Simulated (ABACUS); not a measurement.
System: zincblende InAs, space group F-43m, 2 atoms in the primitive cell. The cell is scaled uniformly. Computed with ABACUS: TPSS, SG15 ONCV 1.2 PBE, no spin polarisation, no spin-orbit coupling, 5×5×5 k mesh, 1320 eV cutoff, Fermi-Dirac smearing of 0.05 eV.

At a = 6.115 Å the lowest conduction level lies −0.32 eV (Γ) above the valence top at Γ.

How does this level move from a = 5.913 Å to a = 6.154 Å?

Answer. Γ falls by 0.61 eV. A straight line against ln V has a slope of −5.1 eV at Γ. The gap at Γ closes near a = 5.988 Å, by interpolation; on the side of negative values the bands are inverted.

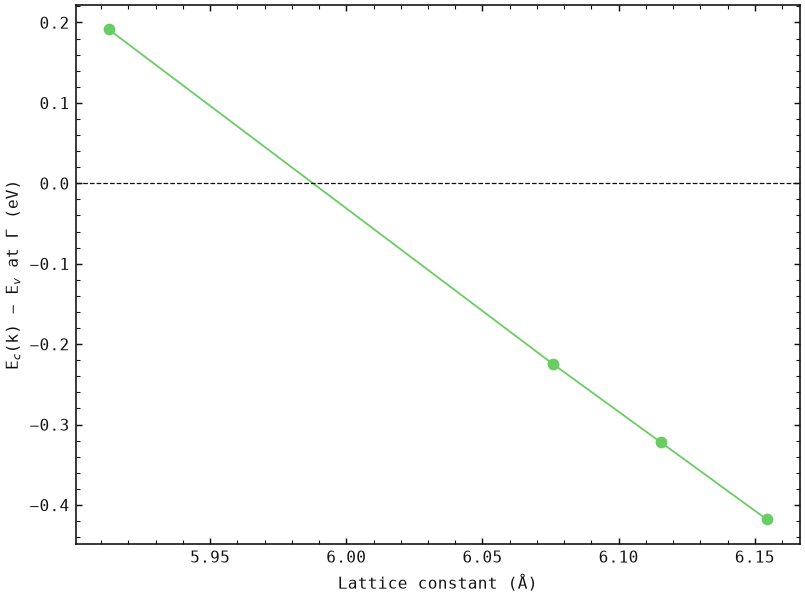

Lowest conduction level at Γ, counted from the valence-band top at Γ. A negative value at Γ means that the s-like level, then filled, lies under the p-like triplet: the bands are inverted and there is no gap.

| cell | Γ (eV) |
| --- | --- |
| a = 5.913 Å | 0.19 |
| a = 6.076 Å | −0.23 |
| a = 6.115 Å | −0.32 |
| a = 6.154 Å | −0.42 |

The potentials were made for another functional. Spin-orbit coupling is left out, which matters for In and As. LDA, GGA and most meta-GGA functionals understate gaps. Measured InAs has a positive gap at its own volume; this functional understates it.

Cost: 4 timed runs behind this (TPSS equation of state; inputs of 2 atoms) needed 13 to 18 s of wall time each, on 4 MPI ranks of Intel Xeon 6975P-C (Granite Rapids). Launch command: `OMP_NUM_THREADS=1 mpirun -np 4 abacus > log`. The hosts were shared with other jobs.
